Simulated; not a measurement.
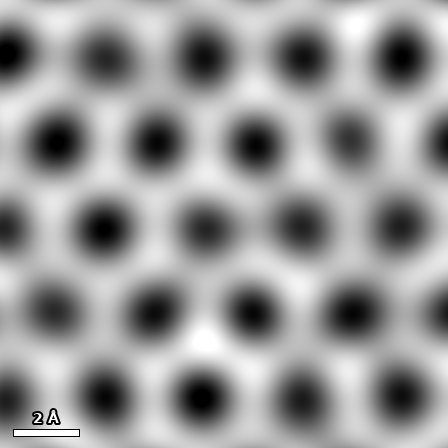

Phase-contrast TEM-like image of Sb (Im-3m, No. 229). Simulated in the weak-phase-object approximation with neutral-atom potentials: 200 kV, Cs = 0.60 mm, defocus −465 Å (negative is underfocus), defocus spread 20 Å, aperture 0.49 1/Å. The speckle of an amorphous layer was added. Atomic positions: the end point of a relaxation with DFT r2SCAN, scalar-relativistic, plane waves, PAW.

Space group Im-3m (No. 229). a = 3.777 Å, b = 3.777 Å, c = 3.777 Å, α = 90.00°, β = 90.00°, γ = 90.00°
```csv
atom,site,symmetry,x,y,z
Sb,2a,m-3m,0.0000,0.0000,0.0000
```

Along which zone axis is the crystal seen: [221], [211], [111] or [110]? (Directions equivalent by symmetry count as one.)

[111]. The projected cells are 0.89 × 2.67 Å, 90° for [221]; 1.09 × 2.67 Å, 90° for [211]; 3.08 × 3.08 Å, 120° for [111]; 1.89 × 2.67 Å, 90° for [110], and the image repeats as the [111] one does.

Cost: the r2SCAN cell relaxation behind this took 36 s on one thread (processor not recorded). The program was a development build.
